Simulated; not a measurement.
**Energy of Ta along a strain of the cell**

System: Ta (I4/mmm, 1 atom in the cell).
Method: DFT PBE, scalar-relativistic, plane waves, PAW, no spin polarisation.

The 5 runs differ only in the geometry, by a strain of the cell at fixed fractional positions. Against run 3, the strain is εxx = η and εyy = η. The structure derives from an entry of the Crystallography Open Database.

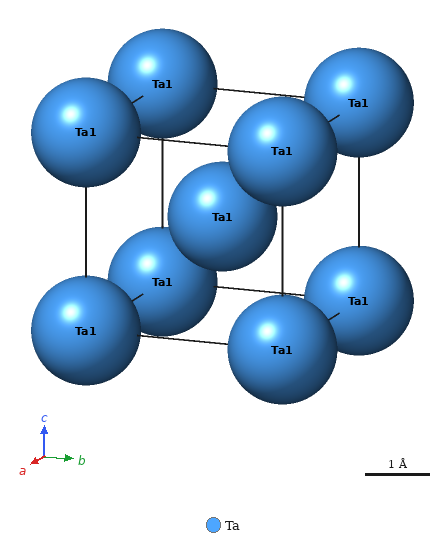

Figure 1. The structure of run 3 (spheres-only view of the cell 2 times as large as that of the calculation, set on its symmetry axes, seen slightly off an axis; atoms are numbered from 1 in the order of the input). An atom can appear more than once, as a periodic image.

## Input of run 3
```yaml
crystal:
  lattice:
    - [-1.65128, 1.65128, 1.6017416]
    - [1.65128, -1.65128, 1.6017416]
    - [1.65128, 1.65128, -1.6017416]
  atoms:
    - { symbol: Ta, position: [0.0, 0.0, 0.0] }
basis:
  ecutwfc: 420
kpoints:
  mp_grid: { grid: [20, 20, 20] }
hamiltonian:
  xc: pbe
scf:
  occupations: { method: gaussian, width: 0.15 }
output:
  forces: true
  stress: true
  eigenvalues: true
```

Command:
```bash
dft run input.yaml --threads 1 --pin off --max-ram 2560MiB --backend cpu --events-out ev --progress --plain --runs-dir out
```

Run 2 differs from it as follows:
```diff
-    - [-1.65128, 1.65128, 1.6017416]
-    - [1.65128, -1.65128, 1.6017416]
-    - [1.65128, 1.65128, -1.6017416]
+    - [-1.6265108, 1.6265108, 1.6017416]
+    - [1.6265108, -1.6265108, 1.6017416]
+    - [1.6265108, 1.6265108, -1.6017416]
```

## Results, with one run withheld

| run | strain parameter η (%) | free energy per atom, from the lowest run given (meV) | pressure (GPa) |
| --- | --- | --- | --- |
| 1 | −3.0000 | 124.18 | 25.57 |
| 2 | −1.5000 | ? | ? |
| 3 | 0.0000 | 16.80 | 9.92 |
| 4 | 1.5000 | 0.00 | 3.48 |
| 5 | 3.0000 | 3.96 | −2.14 |

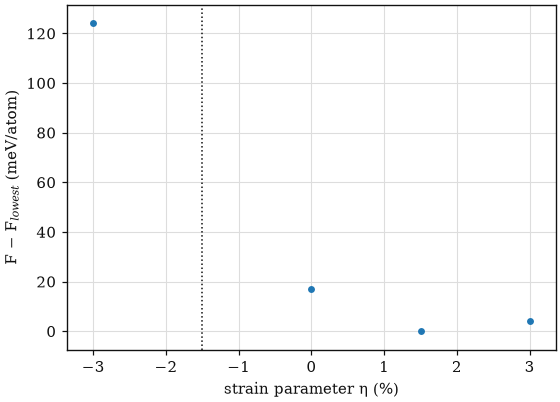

Figure 2. Free energy per atom of the runs given; the dotted line marks run 2.

What should run 2 give?

A quadratic polynomial in the coordinate, fitted to the 4 runs given, misses them by at most 0.84 meV per atom. With x = η − 0.3750, it reads F = 10.67 − 16.071 x + 5.1941 x² (meV per atom). At run 2 it gives 59.06 meV per atom, and the run itself gives 57.23. The fit has its minimum at η = 1.9220 %.

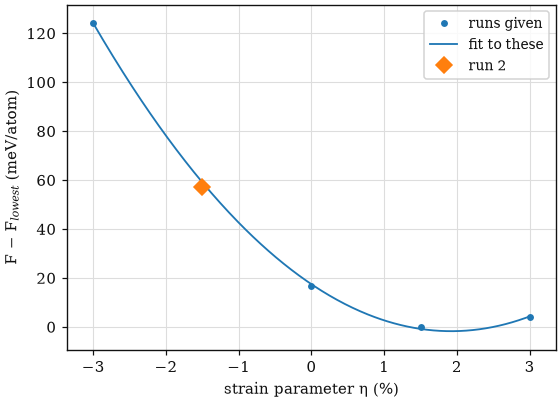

Figure 3. The fit and the withheld run.

## Output, shortened to warnings, some set-up lines, iterations and results (run 2)
```
Basis set: ecut = 420 eV, 321 PW (Γ), exchange–correlation on 40×40×40 points (8 copies of the dense FFT grid, shifted against one another)
Symmetry: 16 space group operations
k-points: 641 of 8000
Initial density: superposition of atomic densities (neutral atoms: chi_scale 0, normalization atom), corrected by the library's trained network
[...]
SCF iter   1: F=—  HF=-9932.189420 eV  |F-HF|=—  |Δ(HF+E_count)|=         —  Δρ=2.28e-3  dr2=2.92e-4  ethr=1.77e-3  ⟨swp⟩=5.1  Hψ=38419  notcnv=0
SCF iter   2: F=—  HF=-9932.189256 eV  |F-HF|=—  |Δ(HF+E_count)|=   1.64e-4  Δρ=1.01e-3  dr2=4.34e-5  ethr=2.25e-6  ⟨swp⟩=2.4  Hψ=15863  notcnv=0
SCF iter   3: F=—  HF=-9932.189312 eV  |F-HF|=—  |Δ(HF+E_count)|=   5.61e-5  Δρ=2.17e-4  dr2=1.98e-6  ethr=3.34e-7  ⟨swp⟩=2.4  Hψ=8986  notcnv=0
SCF iter   4: F=-9932.189315 eV  HF=-9932.189315 eV  |F-HF|=3.32e-8  |Δ(HF+E_count)|=   2.52e-6  Δρ=1.77e-5  dr2=3.95e-8  ethr=1.52e-8  ⟨swp⟩=2.5  Hψ=11149  notcnv=0
SCF iter   5: F=-9932.189315 eV  HF=-9932.189315 eV  |F-HF|=2.31e-10  |Δ(HF+E_count)|=   1.94e-8  Δρ=3.03e-6  dr2=2.26e-10  ethr=3.04e-10  ⟨swp⟩=2.1  Hψ=10398  notcnv=0
SCF iter   6: F=-9932.189315 eV  HF=-9932.189315 eV  |F-HF|=9.09e-12  |Δ(HF+E_count)|=  2.98e-10  Δρ=2.06e-7  dr2=6.86e-12  ethr=1.74e-12  ⟨swp⟩=1.7  Hψ=20920  notcnv=0
SCF 1 converged in 6 iterations: F = -9932.189315 eV  dr2 = 6.86e-12
SCF converged after 6 iterations
Free energy (F): -9932.189315 eV
Harris-Foulkes:  -9932.189315 eV  (|F-HF|=9.09e-12)
Internal energy: -9932.175414 eV  (E = F + TS)
E sigma→0 (E₀):  -9932.182365 eV
Entropy (-TS):   -0.013901 eV (-13.901 meV/atom)
Fermi energy:    19.951477 eV
--- Per-component energies (eV) ---
  E_band       = -85.575627
  E_kinetic    = 368.626157
  E_local      = -512.503292  (includes V_loc(G=0)·N_el)
  E_nonlocal   = 15.643488
  E_hartree    = 180.764074
  E_xc         = -219.380922
  E_vxc        = -205.279078  (∫ρ·V_xc dr)
  E_paw        = -8397.120745  (= ΣΔE_a)
  E_vpaw       = -113.591262  (= ΣTr[D̂ρ^β])
  E_aug_tail   = 0.000149  (compensation charges beyond the density's cutoff)
  E_ewald      = -1368.204324
  E_smearing   = -0.013901  (= −TS)
  E_closure    = 0.000000  (closes the sum)
  Σ components = -9932.189315   (vs F -9932.189315, Δ=0.00e0)
--- Forces (eV/Å), atoms counted from 1 ---
  atom   1  Ta    -0.00000000     0.00000000    -0.00000000
  max |Σ_I F_I| component: 4.93e-32 eV/Å
--- Stress (GPa, compression-positive) ---
       16.515791       0.000000       0.000000
        0.000000      16.515791       0.000000
        0.000000       0.000000      18.756167
  P = ⅓ Tr σ = 17.2626 GPa (172.626 kbar)
```

Notes: Spin–orbit coupling is left out, which matters for Ta.

Cost: 5 timed runs behind this (PBE single point) took 4 to 7.9 s of wall time each (median 6.8 s), on one thread of Intel Xeon Platinum 8259CL (Skylake/Cascade Lake). The hosts were shared, and the program was a development build.
